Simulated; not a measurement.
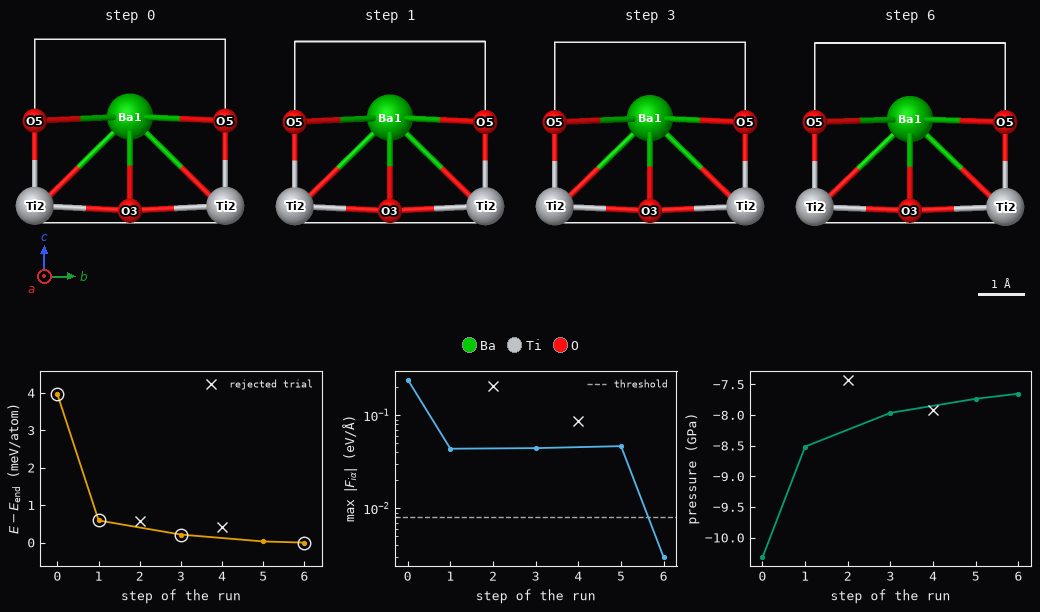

Frames of a relaxation of a crystal of BaTiO$_{3}$ (set up in P4mm), marked on the history of the run. A ball-and-stick model of the cell of the calculation, seen along the a axis.

Case: biaxial strain in the a-b plane of +4.5 %; c and atoms relaxed.

Computed with an electronic-structure code, DFT r2SCAN, scalar-relativistic, plane waves, PAW.

The input:
```yaml
crystal:
  lattice:
    - [4.151525749, 0.0, 0.0]
    - [0.0, 4.151525749, 0.0]
    - [0.0, 0.0, 4.000402462]
  atoms:
    - { symbol: Ba, position: [0.5, 0.5, 0.5792056864] }
    - { symbol: Ti, position: [0.0, 0.0, 0.0928409716] }
    - { symbol: O, position: [0.0, 0.5, 0.0661278389] }
    - { symbol: O, position: [0.5, 0.0, 0.0661278389] }
    - { symbol: O, position: [0.0, 0.0, 0.5556946543] }
basis:
  ecutwfc: 500
kpoints:
  mp_grid: { grid: [8, 8, 8] }
hamiltonian:
  xc: r2scan
scf:
  occupations: { method: gaussian, width: 0.02 }
output:
  forces: true
  stress: true
  eigenvalues: true
relax:
  adjacent_minimum: "off"
  f_tol: 0.008
  max_steps: 40
  cell: { stress_tol: 0.015, fix: [a, b, gamma] }
```

Launched with:
```bash
dft run input.yaml --threads 1 --pin off --max-ram 2560MiB --backend cpu --events-out ev --progress --plain --runs-dir out
```

Question: Describe the path.

Answer: The run was cut off at its time limit before the relaxation converged, so the last structure is only a point on the way. The atom that moves furthest relative to the cell is Ti2 (0.018 Å along −c). Largest moves by element: Ti 0.018 Å, O 0.015 Å, Ba 0.008 Å. The volume changes by −2.0 %, with a = b unchanged at 4.152 Å, c 4.000 → 3.919 Å (−2.0 %). Among the contacts that change: Ti2–O5 2.149 → 2.073 Å, Ba1–O3 2.919 → 2.881 Å, Ba1–Ti2 3.583 → 3.554 Å, Ba1–O3 (another image) 2.847 → 2.829 Å. The space group stays P4mm (No. 99). Over 4 accepted moves (6 points after the start) the energy falls by 4.0 meV per atom. Largest force component: 0.24 eV/Å at the start, 0.003 eV/Å at the end. The pressure goes from −10.32 to −7.65 GPa. The line search rejected the trial steps at points 2, 4 of the run, counted from 0. The run took 6.7 min on 1 thread of Intel(R) Xeon(R) Processor @ 2.50GHz (Skylake/Cascade Lake), on a shared host, peak memory 0.56 GiB. From step 0 to 1: volume −1.2 %, energy −3.4 meV per atom. From step 1 to 3: volume −0.4 %, energy −0.4 meV per atom. From step 3 to 6: volume −0.4 %, energy −0.2 meV per atom.

| step | E − E(0), meV/atom | largest force component, eV/Å | pressure, GPa | volume, Å³/atom | note |
| --- | --- | --- | --- | --- | --- |
| 0 | 0.00 | 0.2422 | -10.32 | 13.790 |  |
| 1 | -3.36 | 0.0438 | -8.51 | 13.621 |  |
| 2 | -3.37 | 0.2056 | -7.42 | 13.519 | rejected |
| 3 | -3.74 | 0.0444 | -7.96 | 13.571 |  |
| 4 | -3.53 | 0.0871 | -7.92 | 13.482 | rejected |
| 5 | -3.93 | 0.0467 | -7.73 | 13.504 |  |
| 6 | -3.96 | 0.0030 | -7.65 | 13.510 |  |
